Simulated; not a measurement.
CoO

Input

```
crystal:
  lattice:
    - [1.6022198417, 0.9250420569, 2.5664708903]
    - [-1.6022198417, 0.9250420569, 2.5664708903]
    - [0.0, -1.8500841138, 2.5664708903]
  atoms:
    - { symbol: Co, position: [0.990783, 1.012539, 0.999644], spin: 2.0 }
    - { symbol: O, position: [0.739721, 0.749371, 0.768769] }
hamiltonian:
  xc: { exchange: pbe, correlation: pbe, exx: { coeff: 0.25, omega: 0.3 } }
  pseudopotentials: { kind: paw }
magnetization:
  spin_polarized: true
kpoints:
  mp_grid: { grid: [6, 6, 6] }
scf:
  occupations: { method: cold, width: 0.01 }
  n_extra_bands: 6
output:
  forces: true
  stress: true
  eigenvalues: true
  dos: { projected: false, de: 0.05 }
  write_density: true
  write_potential: true
  elf: true
  volumetric_format: npy
```

Launched as:

```sh
dft run input.yaml --threads 1 --pin off --max-ram 2560MiB --backend cpu --events-out ev --progress --plain --runs-dir out
```

Below, planes, directions and counts refer to the conventional cell (a = 3.16 Å, b = 3.16 Å, c = 3.16 Å, α = 60.85°, β = 60.85°, γ = 60.85°).

Space group P1; a structure from a database of computed crystals, not necessarily the ambient phase; changed on purpose from its base cell (atoms moved at random by about 0.05 A); not relaxed (largest force 0.6 eV/Å); computed pressure about 9 GPa in this cell; spin-polarised.

The calculation used Kohn-Sham DFT of a periodic cell, HSE03, built-in PAW.

In a PAW calculation such maps are meaningful between the atoms, not at the nuclei.

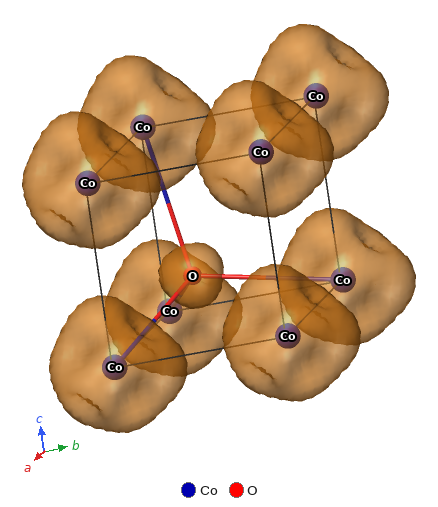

Figure 1. Isosurfaces of the magnetisation density (up minus down) at +0.2 (orange) and −0.2 e/Å³ (purple), seen slightly off an axis. Sticks mark near contacts.

Where is the spin, and how is it ordered?

Answer. The largest spin moments sit on Co: +2.5 μB in one cell of 2 atoms, with smaller moments on O (up to +0.21 μB): parallel main moments, as the calculation's own cell holds one site of this kind. The cell of the calculation (2 atoms) carries 3.0 μB of net spin moment. Only one sign reaches the isovalue.

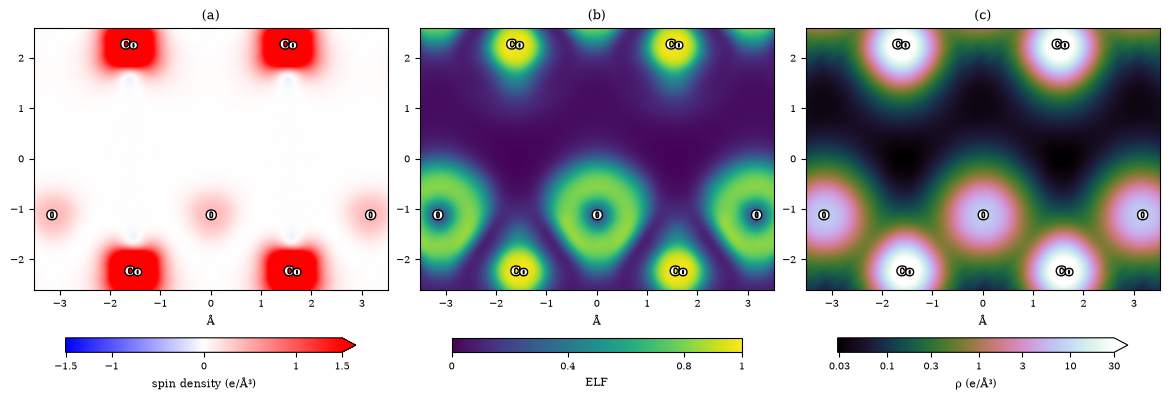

Figure 2. (a) spin density; (b) ELF; (c) valence electron density on the (101̄) plane of the conventional cell.

What do the fields say about this system?

Answer.
- The plane passes through Co and O nuclei.
- Co–O (1.91 Å): the density is about 0.7 e/Å³ at the midpoint; the ELF peaks at about 0.85 in the valence shell of O, 0.6 Å from its nucleus, and is about 0.20 at the midpoint: no shared electron pair shows on this line.
- Co–O (1.96 Å): the density is about 0.63 e/Å³ at the midpoint; the ELF peaks at about 0.85 in the valence shell of O, 0.6 Å from its nucleus, and is about 0.15 at the midpoint (no localised pair shows between them).
- Between the atoms the lowest density in this plane is 0.03 e/Å³.
- The features right at Co lie inside the PAW spheres, where the map follows smoothed inner orbitals and isn't to be read closely.

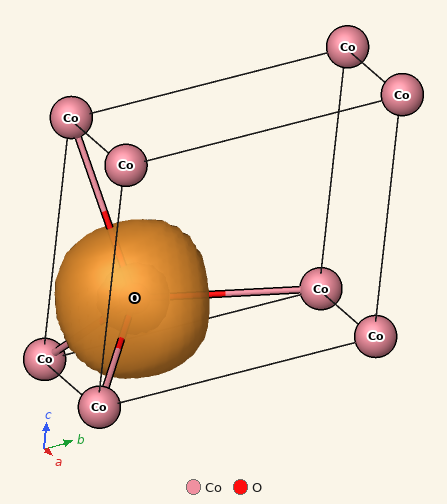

Figure 3. Isosurface of the ELF at 0.7 (orange), seen slightly off an axis. Only the valence region is drawn (cores and ρ < 0.01 e/Å³ removed). Sticks mark near contacts.

Describe the localisation domains.

Answer. The surface consists of one region wrapped around O (its valence shell), counted in one cell of 2 atoms. Any copies at cell faces, edges or corners count once.

Does the calculation make it a metal, or give it a gap?

Answer. It is gapped, with a Kohn–Sham gap of 1.4 eV on the k-point mesh (the band edges may lie off the mesh, which would make the gap smaller).

Run time: the run behind this (2 atoms in its input) took 2 min (wall time) on one thread of Intel Xeon 6975P-C (Granite Rapids). The host was shared, so the time is rough. The program was a development build.
